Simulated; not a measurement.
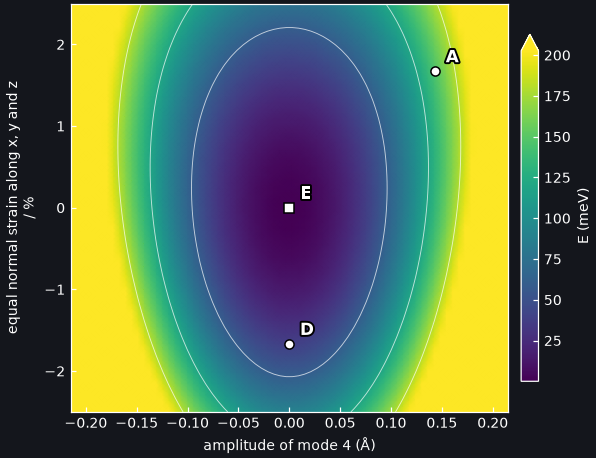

YRh (Pm-3m, No. 221; 2 atoms in the cell). The energy is mapped over a normal mode and a strain (zone-centre modes of the 2-atom cell of this scan) (x, y and z along the cube axes). The first coordinate is: amplitude of mode 4 (146 cm⁻¹), largest displacement in the unstrained cell; the second: equal normal strain along x, y and z. Nothing is relaxed (the pattern is fixed in fractional coordinates). The scan uses a 7 × 7 grid; 28 points were computed and 21 follow by symmetry. Points are written as (first, second). Energies are in meV per cell, from the lowest grid point. Method: DFT PBEsol, scalar-relativistic, plane waves, PAW. Settings: cutoff 420 eV, k-mesh 14×14×14, gaussian smearing 0.15 eV, no spin polarisation.

In the figure: a smooth colour map with a few white contour lines, one colour for all values above the top of the scale, lettered points. Between grid points the surface is interpolated.

Is D the lowest point of the computed grid?

No. D lies 39 meV above the lowest grid point, which is at (0.000 Å, 0.00 %).

Rank the lettered points by energy, lowest first.

E (0 meV), D (39 meV), A (147 meV).

What kind of point is each of A, E: minimum, saddle, maximum or slope?

A: on a slope; E: minimum. (In these two coordinates alone; a stationary point may lie a little off the grid point.)

Cost: the run behind this (2 atoms in its input) needed 7.1 min on one thread of Intel Xeon Platinum 8175M (Skylake/Cascade Lake). Command: `dft run input.yaml --threads 1 --pin off --max-ram 2048MiB --backend cpu --events-out ev --progress --plain --runs-dir out`. The host was shared, so the time is rough. The program was a development build.
